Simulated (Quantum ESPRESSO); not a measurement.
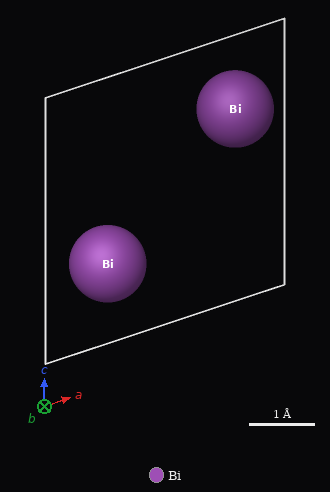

*The starting structure (ball-and-stick view of the reduced cell, along the b axis). An atom can appear more than once, as a periodic image.*

Near neighbours in the periodic cell (some may lie outside the picture): Bi has 3 Bi at 3.05 to 3.13 Å.

Run report: Bi, geometry relaxation (part 1 of 3)

System: Bi (2 atoms in the cell).
Method: Kohn-Sham DFT of a periodic cell, OLYP, spin-orbit coupling, PseudoDojo 0.4 FR PBEsol standard, no spin polarisation (Quantum ESPRESSO 7.5).

The structure derives from an entry of the Crystallography Open Database.

### The program's output
```
This program is part of the open-source Quantum ESPRESSO suite
     for quantum simulation of materials; please cite
         "P. Giannozzi et al., J. Phys.:Condens. Matter 21 395502 (2009);
         "P. Giannozzi et al., J. Phys.:Condens. Matter 29 465901 (2017);
         "P. Giannozzi et al., J. Chem. Phys. 152 154105 (2020);
          URL
     in publications or presentations arising from this work. More details at

     IMPORTANT: XC functional enforced from input :
     Exchange-correlation= XC-000I-000I-110L-131L-000I-000I
                           (   0   0 110 131   0   0   0)
     Any further DFT definition will be discarded
     Please, verify this is what you really want

     G-vector sticks info
     --------------------
     sticks:   dense  smooth     PW     G-vecs:    dense   smooth      PW
     Sum        1411    1411    403                34233    34233    5241

     Using Slab Decomposition

     bravais-lattice index     =            0
     lattice parameter (alat)  =       8.9365  a.u.
     unit-cell volume          =     473.3229 (a.u.)^3
     number of atoms/cell      =            2
     number of atomic types    =            1
     number of electrons       =        30.00
     number of Kohn-Sham states=           44
     kinetic-energy cutoff     =      66.0000  Ry
     charge density cutoff     =     264.0000  Ry
     scf convergence threshold =      4.0E-10
     mixing beta               =       0.5000
     number of iterations used =            8  plain     mixing
     energy convergence thresh.=      1.0E-05
     force convergence thresh. =      4.0E-04
     Exchange-correlation= XC-000I-000I-110L-131L-000I-000I
                           (   0   0 110 131   0   0   0)
     nstep                     =           40

     Non magnetic calculation with spin-orbit

     celldm(1)=   8.936477  celldm(2)=   0.000000  celldm(3)=   0.000000
     celldm(4)=   0.000000  celldm(5)=   0.000000  celldm(6)=   0.000000

     crystal axes: (cart. coord. in units of alat)
               a(1) = (   0.479490   0.276834   0.832738 )
               a(2) = (  -0.479490   0.276834   0.832738 )
               a(3) = (   0.000000  -0.553668   0.832738 )

     reciprocal axes: (cart. coord. in units 2 pi/alat)
               b(1) = (  1.042774  0.602046  0.400286 )
               b(2) = ( -1.042774  0.602046  0.400286 )
               b(3) = (  0.000000 -1.204092  0.400286 )

     PseudoPot. # 1 for Bi read from file:
     Bi.upf
     Pseudo is Norm-conserving + core correction, Zval = 15.0
     Generated using ONCVPSP code by D. R. Hamann
     Using radial grid of 1562 points, 10 beta functions with:
                l(1) =   0
                l(2) =   0
                l(3) =   1
                l(4) =   1
                l(5) =   1
                l(6) =   1
                l(7) =   2
                l(8) =   2
                l(9) =   2
               l(10) =   2

     atomic species   valence    mass     pseudopotential
     Bi               15.00   208.98040     Bi( 1.00)

     No symmetry found

   Cartesian axes

     site n.     atom                  positions (alat units)
         1        Bi     tau(   1) = (  -0.0245437   0.0223170   1.9148770  )
         2        Bi     tau(   2) = (  -0.0137206   0.0284472   0.6010351  )

     number of k points=    14  Marzari-Vanderbilt smearing, width (Ry)=  0.0200
                       cart. coord. in units 2pi/alat
        k(    1) = (   0.0000000   0.0000000   0.0000000), wk =   0.0370370
        k(    2) = (   0.0000000  -0.4013639   0.1334287), wk =   0.0740741
        k(    3) = (  -0.3475913  -0.2006819   0.2668574), wk =   0.0740741
        k(    4) = (  -0.3475913   0.6020458  -0.0000000), wk =   0.0740741
        k(    5) = (   0.0000000  -0.0000000   0.4002861), wk =   0.0740741
        k(    6) = (   0.0000000   0.8027278   0.1334287), wk =   0.0740741
        k(    7) = (   0.3475913   0.2006819   0.1334287), wk =   0.0740741
        k(    8) = (  -0.3475913   0.2006819   0.1334287), wk =   0.0740741
        k(    9) = (  -0.3475913   0.2006819  -0.2668574), wk =   0.0740741
        k(   10) = (  -0.0000000   0.4013639   0.2668574), wk =   0.0740741
        k(   11) = (  -0.3475913  -0.6020458   0.0000000), wk =   0.0740741
        k(   12) = (   0.6951827   0.0000000   0.0000000), wk =   0.0740741
        k(   13) = (  -0.6951827  -0.4013639   0.1334287), wk =   0.0740741
        k(   14) = (   0.6951827  -0.4013639   0.1334287), wk =   0.0740741

     Dense  grid:    34233 G-vectors     FFT dimensions: (  48,  48,  48)

     WARNING: libxc functional with ID  110 depends
      on external parameters: check the user_guide of
      QE if you need to modify them or to check their
      default values.

     WARNING: libxc functional with ID  131 depends
      on external parameters: check the user_guide of
      QE if you need to modify them or to check their
      default values.

     Initial potential from superposition of free atoms

     starting charge      29.9980, renormalised to      30.0000
     Starting wfcs are   36 randomized atomic wfcs +    8 random wfcs

     Self-consistent Calculation

     iteration #  1     ecut=    66.00 Ry     beta= 0.50
     Davidson diagonalization with overlap
     ethr =  1.00E-02,  avg # of iterations =  8.1

     Threshold (ethr) on eigenvalues was too large:
     Diagonalizing with lowered threshold

     Davidson diagonalization with overlap
     ethr =  3.28E-05,  avg # of iterations =  6.0

     total energy              =    -328.97379643 Ry
     estimated scf accuracy    <       0.01068647 Ry

     iteration #  2     ecut=    66.00 Ry     beta= 0.50
     Davidson diagonalization with overlap
     ethr =  3.56E-05,  avg # of iterations =  1.8

     total energy              =    -328.97519229 Ry
     estimated scf accuracy    <       0.00127871 Ry

     iteration #  3     ecut=    66.00 Ry     beta= 0.50
     Davidson diagonalization with overlap
     ethr =  4.26E-06,  avg # of iterations =  2.2

     total energy              =    -328.97545370 Ry
     estimated scf accuracy    <       0.00016944 Ry

     iteration #  4     ecut=    66.00 Ry     beta= 0.50
     Davidson diagonalization with overlap
     ethr =  5.65E-07,  avg # of iterations =  3.1

     total energy              =    -328.97549993 Ry
     estimated scf accuracy    <       0.00002053 Ry

     iteration #  5     ecut=    66.00 Ry     beta= 0.50
     Davidson diagonalization with overlap
     ethr =  6.84E-08,  avg # of iterations =  2.0

     total energy              =    -328.97550961 Ry
     estimated scf accuracy    <       0.00000105 Ry

     iteration #  6     ecut=    66.00 Ry     beta= 0.50
     Davidson diagonalization with overlap
     ethr =  3.50E-09,  avg # of iterations =  3.2

     total energy              =    -328.97551133 Ry
     estimated scf accuracy    <       0.00000007 Ry

     iteration #  7     ecut=    66.00 Ry     beta= 0.50
     Davidson diagonalization with overlap
     ethr =  2.42E-10,  avg # of iterations =  2.1

     total energy              =    -328.97551145 Ry
     estimated scf accuracy    <       0.00000002 Ry

     iteration #  8     ecut=    66.00 Ry     beta= 0.50
     Davidson diagonalization with overlap
     ethr =  5.22E-11,  avg # of iterations =  3.3

     total energy              =    -328.97551151 Ry
     estimated scf accuracy    <          6.1E-10 Ry

     iteration #  9     ecut=    66.00 Ry     beta= 0.50
     Davidson diagonalization with overlap
     ethr =  2.04E-12,  avg # of iterations =  3.0

     End of self-consistent calculation

          k = 0.0000 0.0000 0.0000 (  4261 PWs)   bands (ev):

   -14.5801 -14.5801 -14.5637 -14.5637 -14.5120 -14.5120 -14.5028 -14.5028
   -11.6296 -11.6296 -11.6120 -11.6120 -11.6080 -11.6080 -11.4095 -11.4095
   -11.4001 -11.4001 -11.3968 -11.3968  -2.8171  -2.8171   2.7553   2.7553
     7.2111   7.2111   9.4239   9.4239   9.7162   9.7162  11.1876  11.1876
    13.7188  13.7188  13.9812  13.9812  15.7649  15.7649  16.0066  16.0066
    16.1724  16.1724  16.6497  16.6497

          k = 0.0000-0.4014 0.1334 (  4301 PWs)   bands (ev):

   -14.5650 -14.5650 -14.5475 -14.5475 -14.5172 -14.5172 -14.5107 -14.5107
   -11.6012 -11.6012 -11.5778 -11.5778 -11.5463 -11.5463 -11.4737 -11.4737
   -11.4480 -11.4480 -11.4275 -11.4275  -1.8210  -1.8210   0.8754   0.8754
     7.7581   7.7581   8.9925   8.9925   9.8114   9.8114  10.2919  10.2919
    11.4762  11.4762  11.9160  11.9160  16.3180  16.3180  17.2979  17.2979
    17.9181  17.9181  20.3656  20.3656

          k =-0.3476-0.2007 0.2669 (  4275 PWs)   bands (ev):

   -14.5713 -14.5713 -14.5540 -14.5540 -14.5220 -14.5220 -14.4950 -14.4950
   -11.6205 -11.6205 -11.5720 -11.5720 -11.5510 -11.5510 -11.4872 -11.4872
   -11.4539 -11.4539 -11.3857 -11.3857  -1.6169  -1.6169   1.1656   1.1656
     6.4744   6.4744   6.9022   6.9022   8.1530   8.1530  12.9304  12.9304
    13.8572  13.8572  14.0865  14.0865  15.5910  15.5910  18.4424  18.4424
    19.0577  19.0577  19.5482  19.5482

          k =-0.3476 0.6020-0.0000 (  4285 PWs)   bands (ev):

   -14.5697 -14.5697 -14.5470 -14.5470 -14.5195 -14.5195 -14.5001 -14.5001
   -11.6024 -11.6024 -11.5727 -11.5727 -11.5201 -11.5201 -11.4954 -11.4954
   -11.4604 -11.4604 -11.4250 -11.4250  -0.4294  -0.4294  -0.2635  -0.2635
     5.8507   5.8507   7.2867   7.2867   8.5106   8.5106  11.7126  11.7126
    13.1856  13.1856  15.4389  15.4389  16.3226  16.3226  17.2612  17.2612
    18.3169  18.3169  20.2169  20.2169

          k = 0.0000-0.0000 0.4003 (  4294 PWs)   bands (ev):

   -14.5670 -14.5670 -14.5465 -14.5465 -14.5184 -14.5184 -14.5116 -14.5116
   -11.6021 -11.6021 -11.5785 -11.5785 -11.5690 -11.5690 -11.4463 -11.4463
   -11.4423 -11.4423 -11.4350 -11.4350  -1.9998  -1.9998   0.9168   0.9168
     7.9441   7.9441   9.3538   9.3538  10.0643  10.0643  10.3813  10.3813
    11.7698  11.7698  12.0242  12.0242  16.2520  16.2520  17.6652  17.6652
    17.6813  17.6813  20.1200  20.1200

          k = 0.0000 0.8027 0.1334 (  4287 PWs)   bands (ev):

   -14.5678 -14.5678 -14.5523 -14.5523 -14.5103 -14.5103 -14.5075 -14.5075
   -11.6039 -11.6039 -11.5731 -11.5731 -11.5374 -11.5374 -11.4797 -11.4797
   -11.4562 -11.4562 -11.4251 -11.4251  -0.9065  -0.9065   0.1635   0.1635
     5.8591   5.8591   7.4091   7.4091   8.7261   8.7261  11.8343  11.8343
    13.3327  13.3327  15.3403  15.3403  15.9235  15.9235  17.6019  17.6019
    18.4192  18.4192  20.0343  20.0343

          k = 0.3476 0.2007 0.1334 (  4301 PWs)   bands (ev):

   -14.5614 -14.5614 -14.5517 -14.5517 -14.5184 -14.5184 -14.5085 -14.5085
   -11.5953 -11.5953 -11.5842 -11.5842 -11.5415 -11.5415 -11.4778 -11.4778
   -11.4502 -11.4502 -11.4262 -11.4262  -1.7995  -1.7995   0.8370   0.8370
     7.7561   7.7561   8.9765   8.9765   9.8461   9.8461  10.2978  10.2978
    11.5084  11.5084  11.9162  11.9162  16.3262  16.3262  17.2648  17.2648
    17.9042  17.9042  20.3559  20.3559

          k =-0.3476 0.2007 0.1334 (  4301 PWs)   bands (ev):

   -14.5650 -14.5650 -14.5474 -14.5474 -14.5172 -14.5172 -14.5108 -14.5108
   -11.6012 -11.6012 -11.5777 -11.5777 -11.5464 -11.5464 -11.4736 -11.4736
   -11.4480 -11.4480 -11.4275 -11.4275  -1.8212  -1.8212   0.8759   0.8759
     7.7580   7.7580   8.9927   8.9927   9.8110   9.8110  10.2918  10.2918
    11.4759  11.4759  11.9159  11.9159  16.3180  16.3180  17.2982  17.2982
    17.9183  17.9183  20.3658  20.3658

          k =-0.3476 0.2007-0.2669 (  4275 PWs)   bands (ev):

   -14.5806 -14.5806 -14.5425 -14.5425 -14.5200 -14.5200 -14.5000 -14.5000
   -11.6307 -11.6307 -11.5684 -11.5684 -11.5411 -11.5411 -11.4930 -11.4930
   -11.4483 -11.4483 -11.3877 -11.3877  -1.6463  -1.6463   1.2298   1.2298
     6.4216   6.4216   6.9120   6.9120   8.1667   8.1667  12.7807  12.7807
    13.9426  13.9426  14.0825  14.0825  15.6869  15.6869  18.4189  18.4189
    19.0060  19.0061  19.5252  19.5252

          k =-0.0000 0.4014 0.2669 (  4275 PWs)   bands (ev):

   -14.5805 -14.5805 -14.5426 -14.5426 -14.5200 -14.5200 -14.5000 -14.5000
   -11.6307 -11.6307 -11.5684 -11.5684 -11.5412 -11.5412 -11.4929 -11.4929
   -11.4484 -11.4484 -11.3876 -11.3876  -1.6461  -1.6461   1.2293   1.2293
     6.4219   6.4219   6.9119   6.9119   8.1666   8.1666  12.7816  12.7816
    13.9420  13.9420  14.0828  14.0828  15.6861  15.6861  18.4190  18.4190
    19.0063  19.0063  19.5257  19.5257

          k =-0.3476-0.6020 0.0000 (  4285 PWs)   bands (ev):

   -14.5700 -14.5700 -14.5447 -14.5447 -14.5219 -14.5219 -14.4995 -14.4995
   -11.6035 -11.6035 -11.5633 -11.5633 -11.5289 -11.5289 -11.4934 -11.4934
   -11.4640 -11.4640 -11.4232 -11.4232  -0.4504  -0.4504  -0.2446  -0.2446
     5.8892   5.8892   7.2612   7.2612   8.4865   8.4865  11.7425  11.7425
    13.1943  13.1943  15.3473  15.3473  16.2845  16.2845  17.3276  17.3276
    18.4007  18.4007  20.2043  20.2043

          k = 0.6952 0.0000 0.0000 (  4285 PWs)   bands (ev):

   -14.5699 -14.5699 -14.5447 -14.5447 -14.5219 -14.5219 -14.4995 -14.4995
   -11.6035 -11.6035 -11.5634 -11.5634 -11.5289 -11.5289 -11.4934 -11.4934
   -11.4640 -11.4640 -11.4232 -11.4232  -0.4513  -0.4513  -0.2436  -0.2436
     5.8889   5.8889   7.2614   7.2614   8.4867   8.4867  11.7422  11.7422
    13.1942  13.1942  15.3481  15.3481  16.2848  16.2848  17.3272  17.3272
    18.3999  18.3999  20.2043  20.2043

          k =-0.6952-0.4014 0.1334 (  4287 PWs)   bands (ev):

   -14.5658 -14.5658 -14.5550 -14.5550 -14.5131 -14.5131 -14.5038 -14.5038
   -11.5960 -11.5960 -11.5872 -11.5872 -11.5266 -11.5266 -11.4852 -11.4852
   -11.4550 -11.4550 -11.4258 -11.4258  -0.8256  -0.8256   0.0654   0.0654
     5.8219   5.8219   7.4481   7.4481   8.7507   8.7507  11.8419  11.8419
    13.3600  13.3600  15.3485  15.3485  15.9561  15.9561  17.5037  17.5037
    18.3971  18.3971  20.0554  20.0554

          k = 0.6952-0.4014 0.1334 (  4287 PWs)   bands (ev):

   -14.5679 -14.5679 -14.5522 -14.5522 -14.5103 -14.5103 -14.5075 -14.5075
   -11.6039 -11.6039 -11.5729 -11.5729 -11.5375 -11.5375 -11.4797 -11.4797
   -11.4562 -11.4562 -11.4251 -11.4251  -0.9073  -0.9073   0.1645   0.1645
     5.8594   5.8594   7.4088   7.4088   8.7259   8.7259  11.8341  11.8341
    13.3324  13.3324  15.3403  15.3403  15.9234  15.9234  17.6028  17.6028
    18.4192  18.4192  20.0341  20.0341

     the Fermi energy is    10.1128 ev

!    total energy              =    -328.97551151 Ry
     estimated scf accuracy    <          5.9E-11 Ry
     smearing contrib. (-TS)   =       0.00010553 Ry
     internal energy E=F+TS    =    -328.97561704 Ry

     convergence has been achieved in   9 iterations

     Forces acting on atoms (cartesian axes, Ry/au):

     atom    1 type  1   force =     0.00025571    0.00015726    0.01111445
     atom    2 type  1   force =    -0.00025571   -0.00015726   -0.01111445

     Total force =     0.015724     Total SCF correction =     0.000016

     Damped Dynamics Calculation

     Entering Dynamics:    iteration =     1

ATOMIC_POSITIONS (crystal)
Bi               0.7545772295        0.8057380400        0.7398361864
Bi               0.2431687705        0.2718099600        0.2061238136

     NEW-OLD atomic charge density approx. for the potential

     Self-consistent Calculation

     iteration #  1     ecut=    66.00 Ry     beta= 0.50
     Davidson diagonalization with overlap
     ethr =  1.00E-06,  avg # of iterations =  4.0

     Threshold (ethr) on eigenvalues was too large:
     Diagonalizing with lowered threshold

     Davidson diagonalization with overlap
     ethr =  8.55E-10,  avg # of iterations =  4.0

     total energy              =    -328.97561821 Ry
     estimated scf accuracy    <       0.00000037 Ry

[... 44 further cycles ...]
     iteration #  1     ecut=    66.00 Ry     beta= 0.50
     Davidson diagonalization with overlap
     ethr =  1.00E-06,  avg # of iterations =  5.0

     Threshold (ethr) on eigenvalues was too large:
     Diagonalizing with lowered threshold

     Davidson diagonalization with overlap
     ethr =  1.52E-08,  avg # of iterations =  2.3

     total energy              =    -328.97689204 Ry
     estimated scf accuracy    <       0.00000536 Ry

     iteration #  2     ecut=    66.00 Ry     beta= 0.50
     Davidson diagonalization with overlap
     ethr =  1.79E-08,  avg # of iterations =  2.0

     total energy              =    -328.97689307 Ry
     estimated scf accuracy    <       0.00000070 Ry

     iteration #  3     ecut=    66.00 Ry     beta= 0.50
     Davidson diagonalization with overlap
     ethr =  2.33E-09,  avg # of iterations =  1.3

     total energy              =    -328.97689322 Ry
     estimated scf accuracy    <       0.00000015 Ry

     iteration #  4     ecut=    66.00 Ry     beta= 0.50
     Davidson diagonalization with overlap
     ethr =  4.94E-10,  avg # of iterations =  2.0

     total energy              =    -328.97689324 Ry
     estimated scf accuracy    <          5.9E-09 Ry

     iteration #  5     ecut=    66.00 Ry     beta= 0.50
     Davidson diagonalization with overlap
     ethr =  1.96E-11,  avg # of iterations =  2.1

     total energy              =    -328.97689324 Ry
     estimated scf accuracy    <          8.3E-10 Ry

     iteration #  6     ecut=    66.00 Ry     beta= 0.50
     Davidson diagonalization with overlap
     ethr =  2.77E-12,  avg # of iterations =  2.0

     End of self-consistent calculation

          k = 0.0000 0.0000 0.0000 (  4261 PWs)   bands (ev):

   -14.5845 -14.5845 -14.5683 -14.5683 -14.5107 -14.5107 -14.5041 -14.5041
   -11.6408 -11.6408 -11.6197 -11.6197 -11.6134 -11.6134 -11.4037 -11.4037
   -11.3996 -11.3996 -11.3877 -11.3877  -2.8871  -2.8871   2.8231   2.8231
     7.2243   7.2243   9.4938   9.4938   9.6495   9.6495  11.1049  11.1049
    13.5010  13.5010  13.9165  13.9165  15.9965  15.9965  16.1347  16.1347
    16.3053  16.3053  16.6192  16.6192

          k = 0.0000-0.4014 0.1334 (  4301 PWs)   bands (ev):

   -14.5695 -14.5695 -14.5555 -14.5555 -14.5159 -14.5159 -14.5082 -14.5082
   -11.6131 -11.6131 -11.5961 -11.5961 -11.5436 -11.5436 -11.4810 -11.4810
   -11.4376 -11.4376 -11.4130 -11.4130  -1.8770  -1.8770   0.8809   0.8809
     7.7118   7.7118   8.7936   8.7936   9.8197   9.8197  10.4339  10.4339
    11.6287  11.6287  12.0797  12.0797  16.3379  16.3379  17.2298  17.2298
    17.8556  17.8556  20.4319  20.4319

          k =-0.3476-0.2007 0.2669 (  4275 PWs)   bands (ev):

   -14.5827 -14.5827 -14.5517 -14.5517 -14.5191 -14.5191 -14.4978 -14.4978
   -11.6374 -11.6374 -11.5828 -11.5828 -11.5483 -11.5483 -11.4881 -11.4881
   -11.4431 -11.4431 -11.3804 -11.3804  -1.7089  -1.7089   1.2239   1.2239
     6.3916   6.3916   6.9715   6.9715   8.2044   8.2044  12.6204  12.6204
    14.0222  14.0222  14.1856  14.1856  15.8131  15.8131  18.3916  18.3916
    18.9514  18.9514  19.5469  19.5469

          k =-0.3476 0.6020-0.0000 (  4285 PWs)   bands (ev):

   -14.5764 -14.5764 -14.5463 -14.5463 -14.5251 -14.5251 -14.4963 -14.4963
   -11.6165 -11.6165 -11.5738 -11.5738 -11.5319 -11.5319 -11.4969 -11.4969
   -11.4568 -11.4568 -11.4117 -11.4117  -0.4309  -0.4309  -0.3462  -0.3462
     5.8497   5.8497   7.3139   7.3139   8.4917   8.4917  11.8623  11.8623
    13.2812  13.2812  15.3308  15.3308  16.2425  16.2425  17.2887  17.2887
    18.5097  18.5097  20.2506  20.2506

          k = 0.0000-0.0000 0.4003 (  4294 PWs)   bands (ev):
```

Time and hardware: the OLYP relaxation with spin-orbit coupling behind this (2 atoms in its input) needed 8.5 min of wall time on one thread of AMD EPYC 7B13 (Zen 3). Launch command: `OMP_NUM_THREADS=1 pw.x -in pw.in > pw.out`. The host was shared with other jobs.
